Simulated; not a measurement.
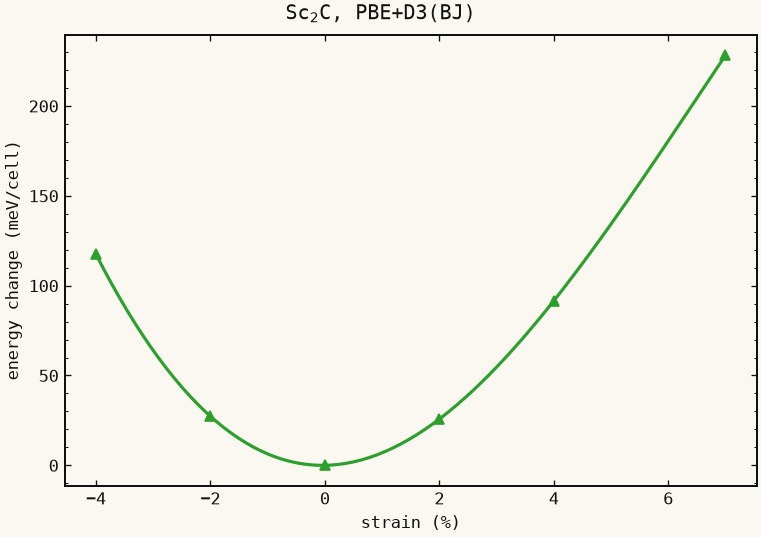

The picture above shows the energy change against strain for Sc₂C (a slab or sheet, periodic in two directions).

Structure:
```yaml
crystal:
  lattice:
    - [3.28420, 0.00000, 0.00000]
    - [-1.64210, 2.84420, 0.00000]
    - [0.00000, 0.00000, 30.92320]
  atoms:
    - { symbol: Sc, position: [0.33333, 0.66667, 0.46058] }
    - { symbol: C, position: [0.00000, 0.00000, 0.50000] }
    - { symbol: Sc, position: [0.66667, 0.33333, 0.53942] }
```

Computed with an electronic-structure code: a free-standing sheet under strain in its plane, atoms relaxed at each strain, energy counts from the given unstrained cell, the sheet is isolated along c, plane waves with PAW datasets, Γ-centred k mesh. Level: PBE with D3(BJ), no spin polarisation.

- wave cutoff: 420 eV
- k mesh: 15×15×1
- occupations: Gaussian
- smearing width: 0.1 eV
- boundary: isolated
- strain kind: biaxial

> Does the undistorted structure sit at the bottom of the curve?

Yes: the energy rises on both sides of the starting structure, which is therefore a minimum along this path.

Note: xc potential rough in thin density.

Wall-clock times with 3 atoms in the input: PBE+D3(BJ) relaxation (5 runs), 20 to 28 s each; PBE+D3(BJ) cell relaxation, 57 s. They ran on one thread (processor not recorded). The times give a sense of scale, and aren't a controlled comparison. The program was a development build.
